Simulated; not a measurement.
Consider AlN.

Input file:

```
crystal:
  lattice:
    - [0.0, -2.0353166207, -2.0353166207]
    - [0.0, 2.0353166207, -2.0353166207]
    - [4.0706332413, 0.0, 0.0]
  atoms:
    - { symbol: Al, position: [0.5008790776, 0.4991209224, 0.0] }
    - { symbol: Al, position: [-0.0008790776, 0.0008790776, 0.5] }
    - { symbol: "N", position: [0.5046675785, 0.4953324215, 0.5] }
    - { symbol: "N", position: [-0.0046675785, 1.0046675785, 0.0] }
basis:
  ecutwfc: 520.0
kpoints:
  mp_grid: { grid: [8, 8, 6] }
hamiltonian:
  xc: pbe
  pseudopotentials: { kind: paw }
scf:
  occupations: { method: gaussian, width: 0.05 }
output:
  forces: true
  stress: true
  eigenvalues: true
  write_density: true
  write_potential: true
  elf: true
  volumetric_format: npy
```

Command:

```sh
dft run input.yaml --threads 1 --pin off --max-ram 2048MiB --backend cpu --events-out ev --progress --plain --runs-dir out
```

Below, planes, directions and counts refer to the conventional cell (a = 4.07 Å, b = 4.07 Å, c = 4.07 Å, α = 90.00°, β = 90.00°, γ = 90.00°).

Space group Cmcm; a cell that goes back to a database of computed crystals (as listed there, or changed since), not necessarily the ambient phase.

These are results of DFT PBE, scalar-relativistic, plane waves, PAW, not measurements.

What will maps of the valence pseudo-density and electron localisation function show?

Al–N (2.04 Å): ρ at the midpoint is about 0.51 e/Å³; the ELF peaks at about 0.85 in the valence shell of N, 0.8 Å from its nucleus, and is about 0.80 at the midpoint.
Al–N (2.04 Å): the density is about 0.51 e/Å³ at the midpoint; the ELF peaks at about 0.85 in the valence shell of N, 0.8 Å from its nucleus, and is about 0.80 at the midpoint.

Metal or insulator at this level of theory?

It is gapped, with a Kohn–Sham gap of 4.4 eV on the k-point mesh (the band edges may lie off the mesh, which would make the gap smaller).

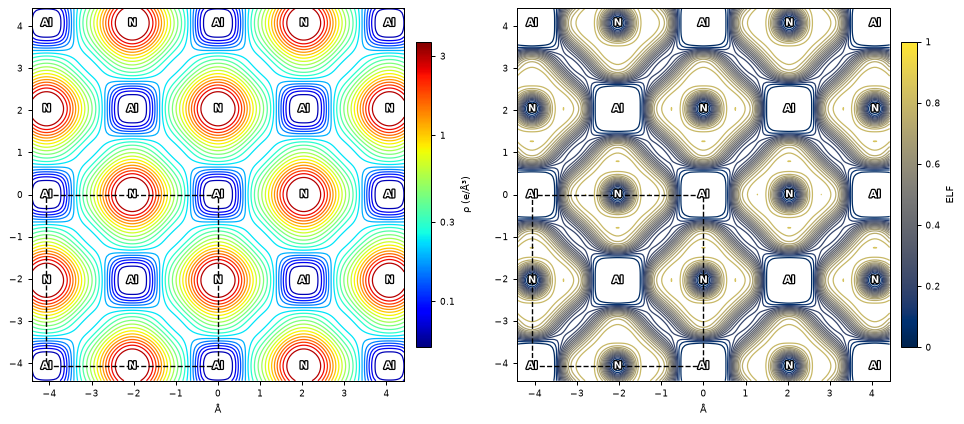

Computed valence pseudo-density and electron localisation function on the (010) plane of the conventional cell, in this order. 

Core electrons are frozen (PAW), and the valence fields are smoothed inside the atomic spheres.

Run time: the PBE single point behind this (4 atoms in its input) needed 6.1 s (wall time) on one thread of Arm Neoverse N1, with a peak memory of 0.31 GiB. The host was shared, so the time is rough. The program was a development build.
